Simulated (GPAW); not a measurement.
System: SiO2, space group R32 (No. 155), 9 atoms in the primitive cell. Cell and atoms are relaxed at each pressure; at 0 GPa, a = 8.004 Å, c = 7.923 Å (hexagonal axes). Level of theory: PBEsol, PAW data sets generated in the run's folder for this functional, no spin polarisation, no spin-orbit coupling, 3×3×3 k mesh, 800 eV cutoff, Fermi-Dirac smearing of 0.05 eV; code GPAW 26.7.0.

At 0 GPa the lowest conduction level lies 5.57 eV (Γ) above the valence top at Γ.

How does this level move from 0 GPa to 10 GPa?

Answer. Γ falls by 0.27 eV. A straight line through the points has a slope of −28 at Γ (meV per GPa). The points bend away from straight lines by up to 0.04 eV, so these are means over the range.

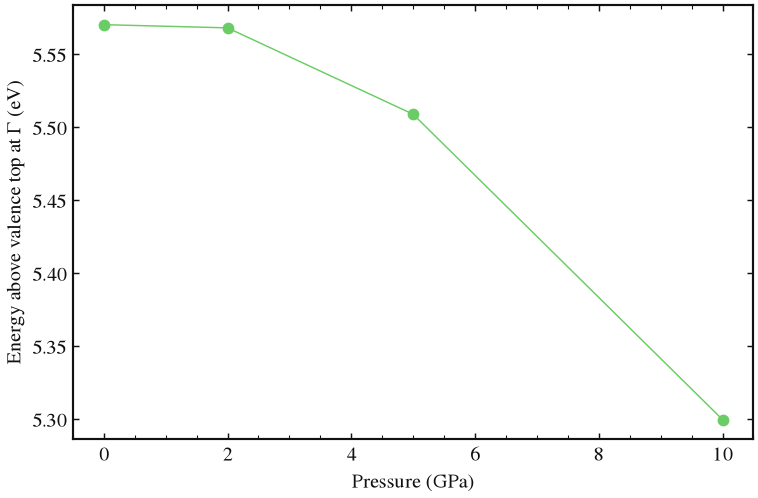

Lowest conduction level at Γ, counted from the valence-band top at Γ.

| pressure | Γ (eV) | volume (Å³/atom) |
| --- | --- | --- |
| 0 GPa | 5.57 | 16.28 |
| 2 GPa | 5.57 | 15.72 |
| 5 GPa | 5.51 | 14.87 |
| 10 GPa | 5.30 | 13.67 |

The k mesh is coarse. Later steps reuse the first step's grids. LDA, GGA and most meta-GGA functionals understate gaps. The usual form of SiO2 is α-quartz.

Cost: 4 timed runs behind this (PBEsol cell relaxation; inputs of 9 atoms) needed 8.6 to 13 min of wall time each, on one thread of Arm Neoverse V1. The hosts were shared with other jobs.
